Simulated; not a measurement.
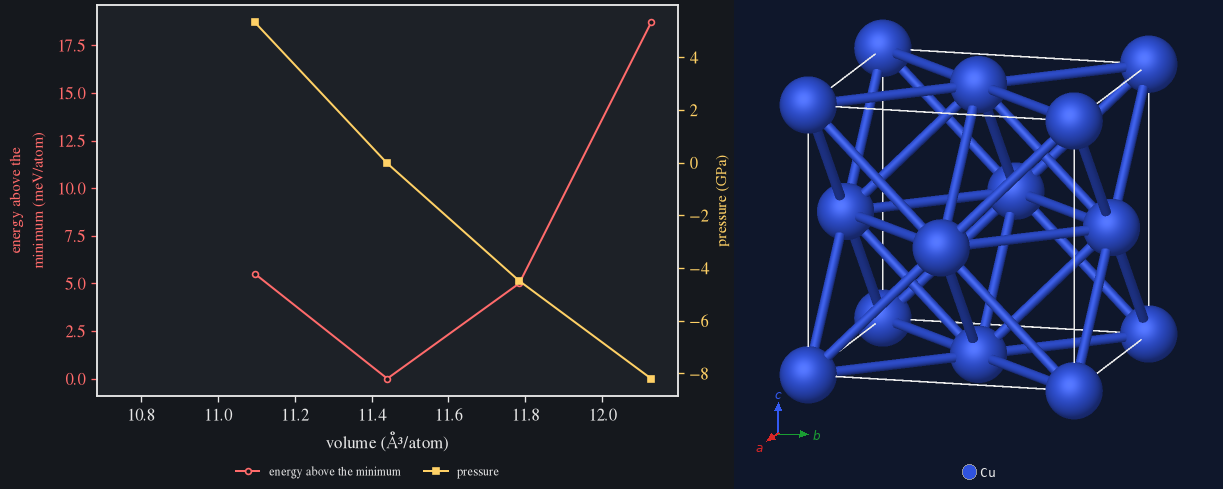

The picture above shows the energy above the minimum and pressure against volume for Cu, space group Fm-3m (No. 225). The conventional cell is drawn beside the plot.

Cell as given: a = 2.529 Å, b = 2.529 Å, c = 2.529 Å, α = 60.00°, β = 60.00°, γ = 60.00°; 1 atom.

Calculation: third-order Birch-Murnaghan fit to density functional energies at scaled volumes of the given relaxed cell, shape and atoms relaxed at each volume (as far as symmetry leaves them free); energies count from the fitted minimum; plane waves with PAW datasets, Γ-centred k mesh. Level: r2SCAN, no spin polarisation.

wave cutoff 500 eV; k mesh 20×20×20; occupations Gaussian; smearing width 0.1 eV.

The point at volume 10.754 Å³/atom is left out of the plot. What does the calculation give there?

```tsv
volume (Å³/atom)	energy above the minimum (meV/atom)	pressure (GPa)
10.754	23.6	11.75
```

Wall-clock times, where recorded: r2SCAN single point (4 runs), 5.9 to 7.3 s each; r2SCAN cell relaxation, 33 s. They ran on one thread of Arm Neoverse V1. This isn't a like-for-like benchmark. The hosts were shared with other jobs. The program was a development build.
